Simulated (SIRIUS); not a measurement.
**AlRu: 7 runs along one coordinate**

System: AlRu (Pm-3m, 2 atoms in the cell).
Method: Kohn-Sham DFT of a periodic cell, PBEsol, dojo-sr-pbesol-0.4.1-standard, no spin polarisation (SIRIUS 7.10.0).

The 7 runs differ only in the geometry, by an even scaling of the cell at fixed fractional positions. The structure derives from an entry of the Crystallography Open Database.

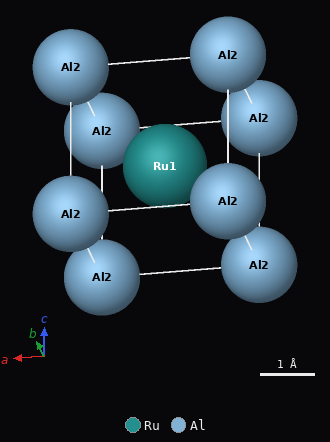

Figure 1. The structure of run 4 (spheres-only view of the cell of the calculation, seen at an oblique angle; atoms are numbered from 1 in the order of the input).

## Input of run 4
```
{
  "control": {
    "processing_unit": "cpu",
    "verbosity": 2,
    "num_bands_to_print": 17,
    "print_forces": true,
    "print_stress": true
  },
  "parameters": {
    "electronic_structure_method": "pseudopotential",
    "xc_functionals": ["XC_GGA_X_PBE_SOL", "XC_GGA_C_PBE_SOL"],
    "gk_cutoff": 9.2,
    "pw_cutoff": 18.4,
    "ngridk": [9, 9, 9],
    "shiftk": [0, 0, 0],
    "smearing": "fermi_dirac",
    "smearing_width": 0.0018374661,
    "num_bands": 17,
    "num_mag_dims": 0,
    "num_dft_iter": 100,
    "energy_tol": 1e-08,
    "density_tol": 1e-06
  },
  "iterative_solver": {
    "type": "davidson",
    "min_tolerance": 1e-09,
    "tolerance_scale": [0.1, 0.25]
  },
  "mixer": {
    "type": "anderson",
    "beta": 0.7,
    "max_history": 8
  },
  "settings": {
    "tol_ne": 1e-10,
    "pseudo_grid_cutoff": 6.5
  },
  "unit_cell": {
    "lattice_vectors": [
      [1.0, 0.0, 0.0],
      [0.0, 1.0, 0.0],
      [0.0, 0.0, 1.0]
    ],
    "lattice_vectors_scale": 5.6533046744,
    "atom_coordinate_units": "lattice",
    "atom_types": ["Ru", "Al"],
    "atom_files": {
      "Ru": "Ru.json",
      "Al": "Al.json"
    },
    "atoms": {
      "Ru": [
        [0.5, 0.5, 0.5]
      ],
      "Al": [
        [0.0, 0.0, 0.0]
      ]
    }
  }
}
```

Command:
```bash
upf_to_json Ru.upf
upf_to_json Al.upf
OMP_NUM_THREADS=1 sirius.scf --input=sirius.json --output=out.json --task=0
```

Run 2 has the same physical settings and fractional positions; its lattice vectors (Å) are:
```
   2.951168    0.000000    0.000000
   0.000000    2.951168    0.000000
   0.000000    0.000000    2.951168
```

## Results, with one run withheld

```tsv
run	volume per atom (Å³)	free energy per atom, from the lowest run given (meV)	pressure (GPa)
1	12.584	20.39	11.40
2	12.851	?	?
3	13.119	0.00	1.12
4	13.387	1.78	−3.23
5	13.655	10.47	−7.14
6	13.922	25.32	−10.63
7	14.190	45.72	−13.76
```

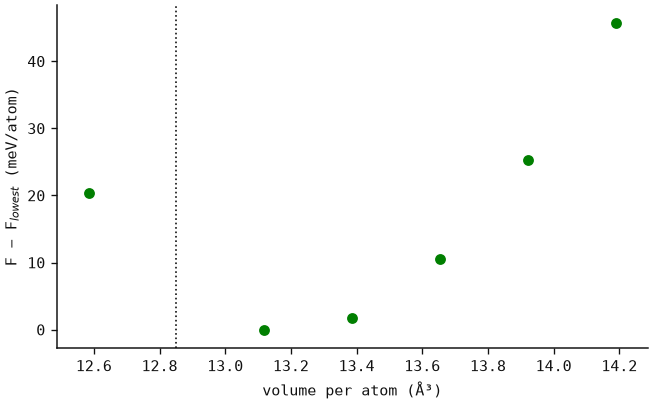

Figure 2. Free energy per atom of the runs given; the dotted line marks run 2.

Fit the runs given and predict run 2.

A cubic polynomial in V^(−2/3) (the Birch–Murnaghan form), fitted to the 6 runs given, misses them by at most 0.01 meV per atom. With x = V^(−2/3) − 0.17674 Å⁻², it reads F = 3.4596 − 3062.6 x + 6.3053e+05 x² + 7.4351e+05 x³ (meV per atom). At run 2 it gives 5.92 meV per atom, and the run itself gives 5.90. The slope of the fit gives a pressure −dF/dV of 6.02 GPa there, and the run prints 5.98 GPa. The fit has its minimum at 13.187 Å³ per atom, where V d²F/dV² gives 220 GPa: the bulk modulus at this level, since symmetry fixes the shape and the positions.

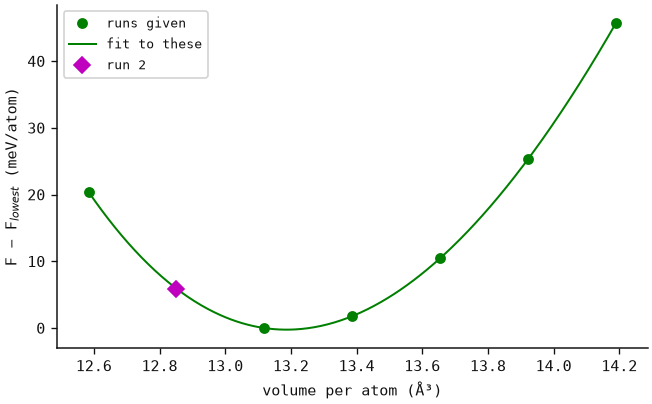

Figure 3. The fit and the withheld run.

## Some lines of the output (run 2)
```
[...]
[find] Efermi                         :       0.61736896
[find] Total energy                   :    -103.39000141 (Ha),    -206.78000282 (Ry)
[find] Free energy (E-TS)             :    -103.39052129 (Ha),    -206.78104258 (Ry)
[find] Efermi                         :       0.61739204
[find] Total energy                   :    -103.39000159 (Ha),    -206.78000319 (Ry)
[find] Free energy (E-TS)             :    -103.39052132 (Ha),    -206.78104263 (Ry)
[find] Efermi                         :       0.61741251
[find] Total energy                   :    -103.39000156 (Ha),    -206.78000312 (Ry)
[find] Free energy (E-TS)             :    -103.39052132 (Ha),    -206.78104264 (Ry)
[find] Efermi                         :       0.61740813
[find] Total energy                   :    -103.39000157 (Ha),    -206.78000313 (Ry)
[find] Efermi                         :       0.61740878
[find] Total energy                   :    -103.39000157 (Ha),    -206.78000315 (Ry)
[find] Efermi                         :       0.61740964
```

Time and hardware: 7 timed runs behind this (PBEsol single point; inputs of 2 atoms) needed 23 to 25 s of wall time each (median 24 s), on one thread of Arm Neoverse V2. The hosts were shared, so the times are rough.
